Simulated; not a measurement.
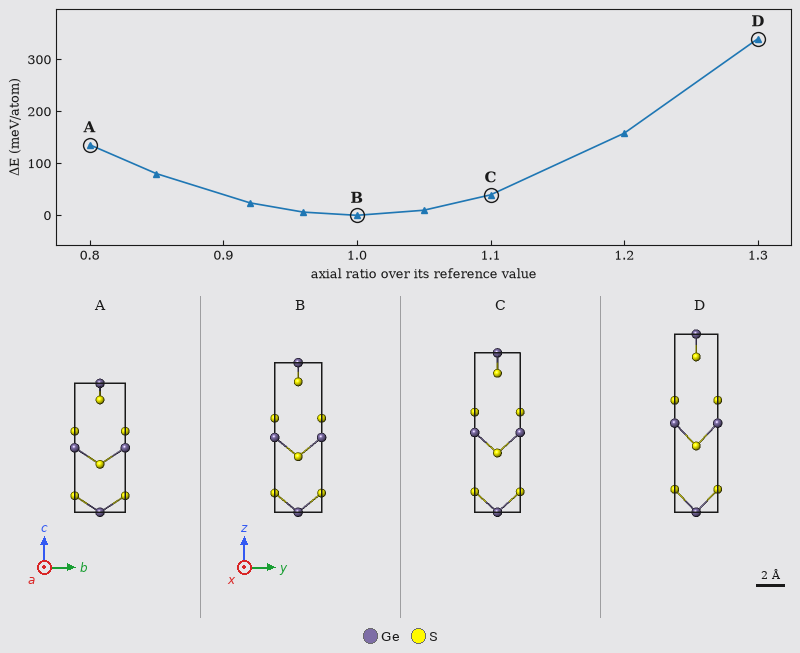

Energy scan for solid GeS2 (P4_2/nmc), in which the ratio of the cell's length along z to its lengths across, counted as 1 for the reference, is changed at fixed volume (a c/a path), with the atoms kept at their fractional coordinates. x, y and z are the Cartesian axes of the input. The lettered frames are marked on the plot. Style: ball-and-stick. Shown: the cell of the calculation, repeated 1 × 1 × 1 with one cell outlined, along the a axis.

The calculation used an electronic-structure code, DFT PBEsol, scalar-relativistic, plane waves, PAW. (plane-wave cutoff 420 eV; k-point mesh 10 × 10 × 4; occupations gaussian; smearing width 0.05 eV; no spin polarisation). Energies (free energies at the smearing named) are counted from the relaxed crystal.

Q: Describe the profile.

A: The lowest computed point lies at the relative ratio 1.00 (0 meV/atom). At the ends of the scan the energy is 136 meV/atom (0.80) and 340 meV/atom (1.30). The distortion keeps the space group P4_2/nmc. At the relative ratio 1.30 the cell of the drawing goes a 3.471 → 3.180 Å, b 3.471 → 3.180 Å, c 11.070 → 13.186 Å. The band gap on the mesh, 1.01 eV in the reference, closes at 1.30.

The computed points:

| axial ratio over its reference value | ΔE (meV/atom) |
| --- | --- |
| 0.80 | 136 |
| 0.85 | 80 |
| 0.92 | 24 |
| 0.96 | 6 |
| 1.00 | 0 |
| 1.05 | 10 |
| 1.10 | 39 |
| 1.20 | 158 |
| 1.30 | 340 |

Time and hardware: 9 of the runs behind this (PBEsol single point; inputs of 6 atoms) took 13 to 18 s of wall time each (median 14 s), on one thread of Arm Neoverse V2. Launch command: `dft run input.yaml --threads 1 --pin off --max-ram 2560MiB --backend cpu --events-out ev --progress --plain --runs-dir out`. The hosts were shared with other jobs. The program was a development build.
